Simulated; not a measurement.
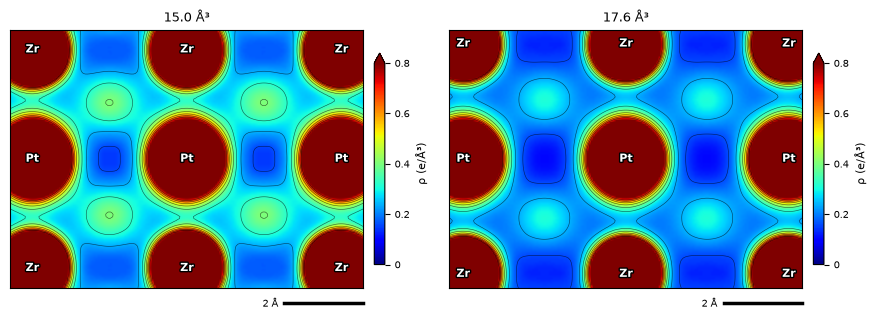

ZrPt3. The valence charge density (pseudo) of cells scaled evenly to different volumes (given per atom above each panel), on the (101) plane of each (indices in the axes of the cell below), at one length scale and on one colour scale.

The calculation used an electronic-structure code, DFT PBEsol, scalar-relativistic, plane waves, PAW.

The largest cell:

```yaml
crystal:
  lattice:
    - [4.12605, 0.00000, 0.00000]
    - [0.00000, 4.12605, 0.00000]
    - [0.00000, 0.00000, 4.12605]
  atoms:
    - { symbol: Zr, position: [0.00000, 0.00000, 0.00000] }
    - { symbol: Pt, position: [0.00000, 0.50000, 0.50000] }
    - { symbol: Pt, position: [0.50000, 0.00000, 0.50000] }
    - { symbol: Pt, position: [0.50000, 0.50000, 0.00000] }
```

| volume (Å³/atom) | Zr–Pt contact in the plane (Å) | ρ at its midpoint (e/Å³) | pressure (GPa) | 
| --- | --- | --- | --- |
| 15.01 | 2.769 | 0.344 | 17.9 | 
| 15.96 | 2.826 | ? | ? | 
| 17.56 | 2.918 | 0.268 | −18.8 | 

**What values belong in the row with question marks?**

Over the known rows ln ρ falls by 1.68 per Å of Zr–Pt distance (the line through the two), which gives 0.313 e/Å³ at 2.826 Å; the calculation gives 0.312 e/Å³. For the pressure, a straight line in volume between the neighbouring rows gives 4.2 GPa; the calculation gives 0.0, lower because pressure rises ever faster on compression.

Wall-clock times with 4 atoms in the input: PBEsol single point (2 runs), 9.1 to 9.6 s each; PBEsol cell relaxation, 35 s. They ran on one thread of Arm Neoverse V1. Launch command: `dft run input.yaml --threads 1 --pin off --max-ram 2560MiB --backend cpu --events-out ev --progress --plain --runs-dir out`. The times give a sense of scale, and aren't a controlled comparison. The hosts were shared, and the program was a development build.
